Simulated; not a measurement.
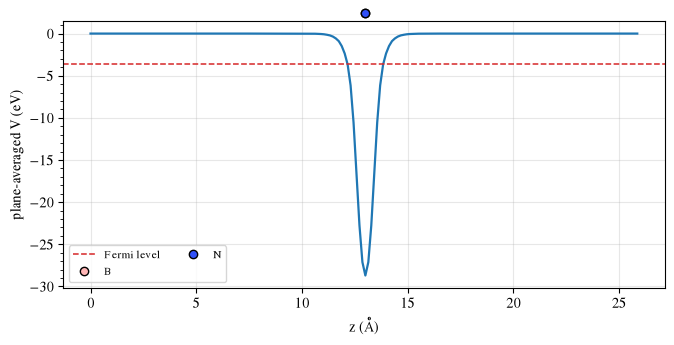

The picture shows: BN (slab). Plane average of the electrostatic potential energy of an electron across the slab. Circles mark the heights of the atoms.

Changed on purpose from its base cell (strain along x +0.020, atoms relaxed).

These are results of an electronic-structure code, DFT PBE+D3(BJ), scalar-relativistic, plane waves, PAW, not measurements.

In a PAW calculation such maps are meaningful between the atoms, not at the nuclei.

Question: How far above the Fermi level of the calculation is the vacuum level?

Answer: 3.6 eV. The slab has a gap, so where the Fermi level lies in it, or at its edge, is a convention, and this isn't a work function in the metallic sense.

Question: What are the slab's thickness and the vacuum gap?

Answer: The outermost nuclei are 0.0 Å apart, in 1 atomic plane; the rest of the cell's height, 26.0 Å, is vacuum.

Timing: the PBE+D3(BJ) relaxation behind this (2 atoms in its input) took 37 s (wall time) on one thread (processor not recorded). Command: `dft run input.yaml --threads 1 --pin off --max-ram 3072MiB --backend cpu --events-out ev --progress --plain --runs-dir out`. The program was a development build.
